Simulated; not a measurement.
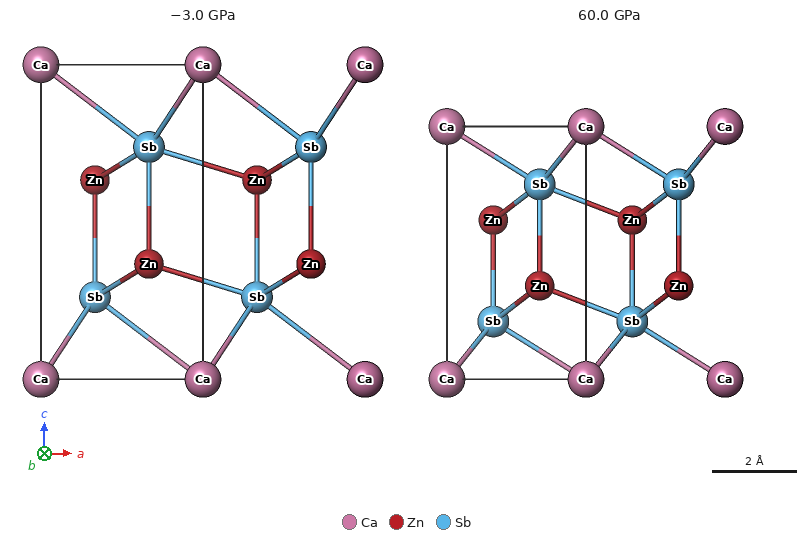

Solid CaZn2Sb2 (set up in P-3m1), relaxed (cell and atoms) at several target pressures. The picture shows the first and the last member. Style: ball-and-stick. Shown: the cell of the calculation, repeated 2 × 1 × 1 with one cell outlined, along the b axis.

Computed with an electronic-structure code: DFT PBEsol, scalar-relativistic, plane waves, PAW. Set-up: plane-wave cutoff 420 eV; k-point mesh 12 × 12 × 6; occupations gaussian; smearing width 0.1 eV; no spin polarisation; cell and atoms relaxed; force threshold 0.008 eV/Å.

```tsv
pressure (GPa)	volume (Å³/atom)	a (Å)	c (Å)
−3.0	26.547	4.500	7.568
0.0	24.746	4.411	7.343
3.0	23.443	4.342	7.179
8.0	21.862	4.257	6.966
15.0	?	?	?
30.0	18.150	4.037	6.429
60.0	15.705	3.861	6.082
```

Estimate the missing row from the others, and compare with the calculation.

Answer. Murnaghan's form V = V₀(1 + B′P/B₀)^(−1/B′), with V₀ = 24.746 Å³ from the row at zero pressure, fits the other rows with B₀ = 49.8 GPa and B′ = 3.80 (largest miss 0.060 Å³). At 15.0 GPa it gives 24.746 × (1 + 3.80 × 15.0/49.8)^(−1/3.80) = 20.245 Å³ per atom. The calculation gives 20.307 Å³/atom (a = 4.170 Å, c = 6.744 Å). The estimate is 0.062 Å³/atom too low. From the first member to the last: Ca–Sb 3.266 → 2.628 Å, Sb–Zn 2.814 → 2.437 Å, Sb–Zn 2.718 → 2.389 Å.

The whole series:

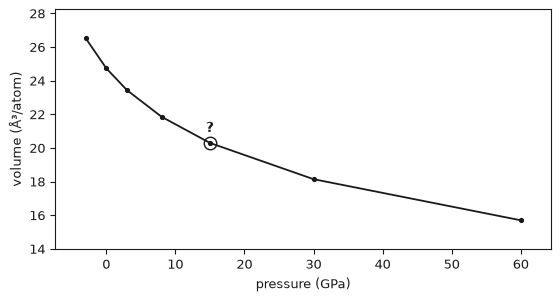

Whether another phase lies lower wasn't checked.

Timing: 7 of the runs behind this (inputs of 5 atoms) needed 77 s to 2.8 min of wall time each (median 2.6 min), on 1 to 2 threads of AMD EPYC 7R32 (Zen 2) or Arm Neoverse V1. Among them: PBEsol cell relaxation, 77 s on 2 threads. Launch command of the longest: `dft run input.yaml --threads 1 --pin off --max-ram 2560MiB --backend cpu --events-out ev --progress --plain --runs-dir out`. The hosts were shared with other jobs. The program was a development build.
